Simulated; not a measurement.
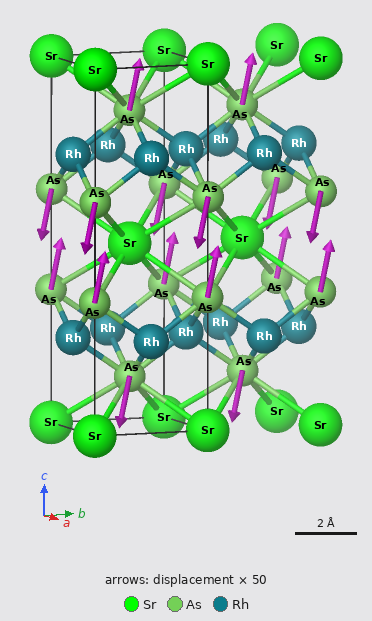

This is a relaxation of crystalline SrAs2Rh2 (built on the database type). The starting structure is drawn; purple arrows show the displacements (the part carried along by the change of the cell is left out), magnified 50 times.

The picture is a ball-and-stick view of the larger cell on standard axes (2 times the calculation's cell), repeated 1 × 2 × 1 with one cell outlined, seen slightly off an axis.

Case: structure listed in a database for this formula (C2/m, No. 12).

Level of theory: DFT PBEsol, scalar-relativistic, plane waves, PAW. Set-up: plane-wave cutoff 420 eV; k-point mesh 10 × 10 × 6; occupations gaussian; smearing width 0.1 eV; no spin polarisation; cell and atoms relaxed; force threshold 0.01 eV/Å; at most 80 steps.

What happened in the run?

The largest moves relative to the cell, 0.036 Å, are those of As atoms. Largest moves by element: As 0.036 Å, Rh 0.001 Å. Sr stays in place. The drawn cell changes as follows: a = b 4.032 → 4.025 Å (−0.2 %), c 12.306 → 11.881 Å (−3.5 %), α 89.8° → 89.9°, β 89.8° → 89.9°; the volume changes by −3.8 %. Some distances before and after: As–Sr 3.327 → 3.265 Å, As–Sr 3.297 → 3.257 Å, As–Rh 2.452 → 2.440 Å. Within 0.06 Å the space group is I4/mmm at the start and I4/mmm at the end; at a tighter tolerance it can be lower. The energy falls by 7.6 meV per atom in 4 accepted moves (5 points after the start). The largest force component goes from 0.022 to 0.004 eV/Å. Pressure: −2.74 GPa at the start and 0.00 GPa at the end. The SCF was repeated once at an unchanged geometry on a basis and grid sized afresh for the cell, which shifted the energy by 0.2 meV per atom at most.

The PBEsol cell relaxation behind this (5 atoms in its input) needed 83 s of wall time on one thread of AMD EPYC 9R45 (Zen 5), with a peak memory of 0.85 GiB. Launch command: `dft run input.yaml --threads 1 --pin off --max-ram 2560MiB --backend cpu --events-out ev --progress --plain --runs-dir out`. The host was shared with other jobs. The program was a development build.
